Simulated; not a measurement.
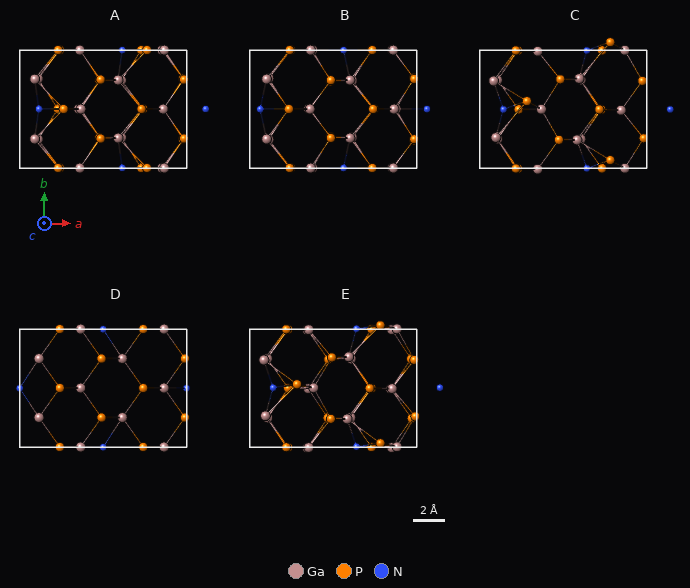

5 geometries from one relaxation of a defect cell of composition Ga$_{8}$P$_{8}$N, in shuffled order. The picture is a ball-and-stick view of the larger cell on standard axes (2 times the calculation's cell) (origin shifted), seen along the c axis.

Case: N interstitial, charge +0, atoms relaxed.

Theory: DFT PBE, scalar-relativistic, plane waves, PAW. Set-up: plane-wave cutoff 420 eV; k-point mesh 2 × 2 × 2; occupations gaussian; smearing width 0.02 eV; collinear spin; atoms relaxed in a fixed cell; force threshold 0.02 eV/Å; at most 60 steps.

Question: Put them in the order of the run, from the start to the converged end.

Answer: D, B, A, E, C. They are steps 0, 6, 9, 14, 23, at +2.667 eV per cell of the calculation, +1.222 eV per cell of the calculation, +0.332 eV per cell of the calculation, +0.158 eV per cell of the calculation relative to the last. Over 22 accepted moves (23 points after the start) the energy falls by 2.667 eV per cell of the calculation. Largest force component: 0.46 eV/Å at the start, 0.007 eV/Å at the end. The line search rejected the trial step at point 19 of the run, counted from 0. The N atom moves most: 1.56 Å along [1 0 1]. Largest moves by element: N 1.56 Å, P 0.70 Å, Ga 0.36 Å. The lattice vectors keep their values. Among the contacts that change: Ga–N 2.413 → 3.804 Å, Ga–N 2.480 → 3.810 Å, N–P 2.647 → 1.641 Å, Ga–P 2.384 → 3.153 Å. New near contacts form, among them: N–P (2.65 → 1.64 Å). Bond angles that change, for instance: P–Ga–N 177.4° → 124.9°, P–Ga–N 177.8° → 132.2°, Ga–N–Ga 113.7° → 146.1°. The program noted that the starting moments weren't kept. The run may lie on a higher electronic state than the lowest, so the end point isn't shown to be the ground-state structure.

Limits of the set-up: the k-point mesh may be coarse for a cell with partly filled bands; the periodic images lie only 7.8 Å apart, so the values are limited by the cell's size.

Timing: a run of the PBE relaxation behind this (17 atoms in its input) needed 3.9 min of wall time on 4 threads of AMD EPYC 9R14 (Zen 4), with a peak memory of 1.9 GiB. Command: `dft run input.yaml --threads 4 --pin off --max-ram 8192MiB --backend cpu --events-out ev --progress --plain --runs-dir out`. The host was shared, so the time is rough. The program was a development build.
